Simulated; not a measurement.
Cell and atoms:

```xyz
3
Lattice="2.9002 0.0000 0.0000 -1.4501 2.5116 0.0000 0.0000 0.0000 2.7744" Properties=species:S:1:pos:R:3 pbc="T T T"
Cr    0.0000    0.0000    0.0000
B     0.0000    1.6744    1.3872
B     1.4501    0.8372    1.3872
```

### Work out the structure from the coordinates.

Chemical formula CrB₂. The symmetry is that of P6/mmm (No. 191), on a primitive hexagonal lattice. Type of structure: AlB₂ type. Counting shared atoms by their share gives 1 Cr, 2 B, or 3 atoms. Cr bonds to twelve B at 2.17 Å. The B atoms are each bonded to six Cr and three B (2.17 Å to Cr, 1.67 Å to B). Some metal-metal contacts may not be counted. The bonds build a three-dimensional framework.

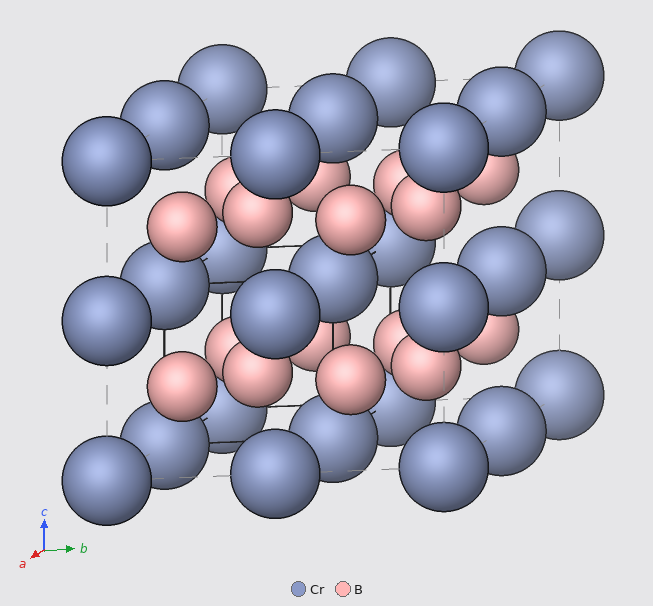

Crystal structure, spheres-only style, seen slightly off an axis. The conventional unit cell (solid box) is repeated to 2×2×2 cells.

The starting point was a structure based on an entry of the Crystallography Open Database. It was relaxed at fixed volume with DFT PBE, scalar-relativistic, plane waves, PAW.

At this level of theory the cell isn't at rest (compressed, at 38 GPa), so its distances can differ from those at equilibrium, the more so the softer the solid.

Cost: the PBE fixed-volume relaxation behind this (3 atoms in its input) took 46 s on one thread of Intel Xeon 6975P-C (Granite Rapids), with a peak memory of 0.53 GiB. The command was `dft run input.yaml --threads 1 --pin off --max-ram 2560MiB --backend cpu --events-out ev --progress --plain --runs-dir out`. The host was shared, so the time is rough. The program was a development build.
